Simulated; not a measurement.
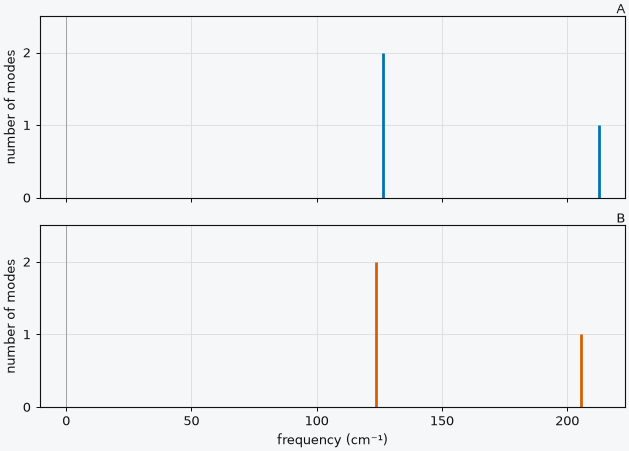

The figure compares two calculations of the zone-centre optical phonon frequencies (the three acoustic modes are left out). The first is for Ir, space group P6_3/mmc (No. 194).

Cell as given: a = 2.714 Å, b = 2.714 Å, c = 4.399 Å, α = 90.00°, β = 90.00°, γ = 120.00°; 2 atoms.

Computed with an electronic-structure code: harmonic phonon frequencies at the zone centre with atoms at rest in the given cell, without the long-range term of polar modes, the three translations left out, imaginary frequencies are negative; plane waves with PAW datasets, Γ-centred k mesh. Level: PBEsol, no spin polarisation.

- wave cutoff: 420 eV
- k mesh: 18×18×10
- occupations: Fermi–Dirac
- smearing width: 0.15 eV
- pressure: 3 GPa
- phonon method: linear response

In the second, the cell is compressed by 1.2 % in volume, to 13.86 Å³/atom.

Question: Which of A and B is the second calculation, and what did the change do?

Answer: A. The highest mode rises from 205.4 to 212.6 cm⁻¹ (+3.5 %) and the lowest optical mode rises from 123.5 to 126.4 cm⁻¹ (+2.3 %). The shift of the highest mode amounts to a Grüneisen parameter of 2.78.

For both, limits of the calculation: metal sensitive to the k mesh.

Of two timed runs behind this (PBEsol phonon), the shorter took 62 s of wall time and the longer 68 s, on one thread of Intel Xeon Platinum 8488C (Sapphire Rapids). Launch command: `dft run input.yaml --threads 1 --pin off --max-ram 3072MiB --backend cpu --events-out ev --progress --plain --runs-dir out`. The hosts were shared, and the program was a development build.
